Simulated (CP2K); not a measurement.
System: CdI₂, space group P-3m1 (No. 164).

The given structure:
```cif
data_structure
_symmetry_space_group_name_H-M 'P 1'
_symmetry_Int_Tables_number 1
_cell_length_a 4.2440
_cell_length_b 4.2440
_cell_length_c 6.8590
_cell_angle_alpha 90.000
_cell_angle_beta 90.000
_cell_angle_gamma 120.000
_cell_volume 106.99
loop_
_atom_site_label
_atom_site_type_symbol
_atom_site_fract_x
_atom_site_fract_y
_atom_site_fract_z
_atom_site_occupancy
I1 I 0.66667 0.33333 0.75080 1
I2 I 0.33333 0.66667 0.24920 1
Cd1 Cd 0.00000 0.00000 0.00000 1
```

How it was computed, with CP2K 2026.2: DFT in Gaussian orbitals with a plane-wave density, no spin polarisation; energies at scaled volumes of the given cell, shape and fractions fixed, counted from the fit's minimum, third-order Birch-Murnaghan fit. Level: PBEsol.

- k mesh: 7×7×4
- occupations: Fermi–Dirac
- smearing width: 0.05 eV
- potentials: GTH PBE with UZH TZVP basis
- density cutoff: 6123 eV
- program settings: ngrids 5, basis sets I TZVP-MOLOPT-PBE-GTH-q7, basis sets Cd TZVP-MOLOPT-PBE-GTH-q12, cutoff ry 450 Ry, rel cutoff ry 60 Ry

What does the calculation give for the energy and pressure against volume? The volume takes the values 33.52, 34.24, 34.95, 35.66, 36.38, 37.09, 37.80 Å³/atom.

A third-order Birch–Murnaghan fit gives V0 = 35.99 Å³/atom, B0 = 34.7 GPa and B′ = 5.0. The energy is 21.14 meV/atom at volume 33.52 Å³/atom and 8.96 meV/atom at 37.80 Å³/atom; the lowest computed point is at volume 35.66 Å³/atom (0.33 meV/atom), and no other minimum shows. The pressure falls from 2.95 GPa at volume 33.52 Å³/atom to −1.51 GPa at 37.80 Å³/atom, and changes sign near 36.00 Å³/atom.

| volume (Å³/atom) | energy (meV/atom) | pressure (GPa) |
| --- | --- | --- |
| 33.52 | 21.14 | 2.95 |
| 34.24 | 10.25 | 1.97 |
| 34.95 | 3.46 | 1.10 |
| 35.66 | 0.33 | 0.32 |
| 36.38 | 0.44 | −0.36 |
| 37.09 | 3.42 | −0.97 |
| 37.80 | 8.96 | −1.51 |

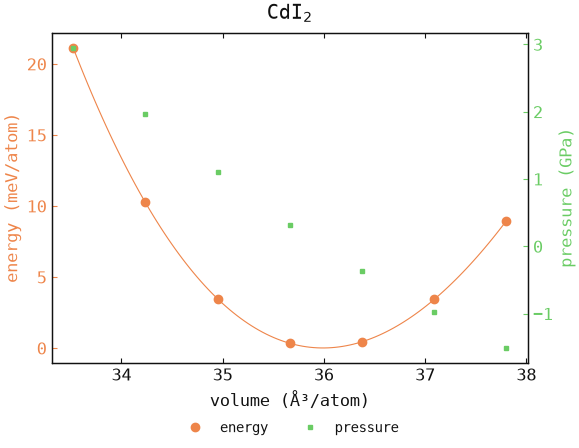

Note: shape and atomic fractions are frozen while scaling, which makes layered, chain and framework solids too stiff.

Run time: the PBEsol equation of state behind this (3 atoms in its input) took 2.1 min on one thread of Arm Neoverse V2. The host was shared, so the time is rough.
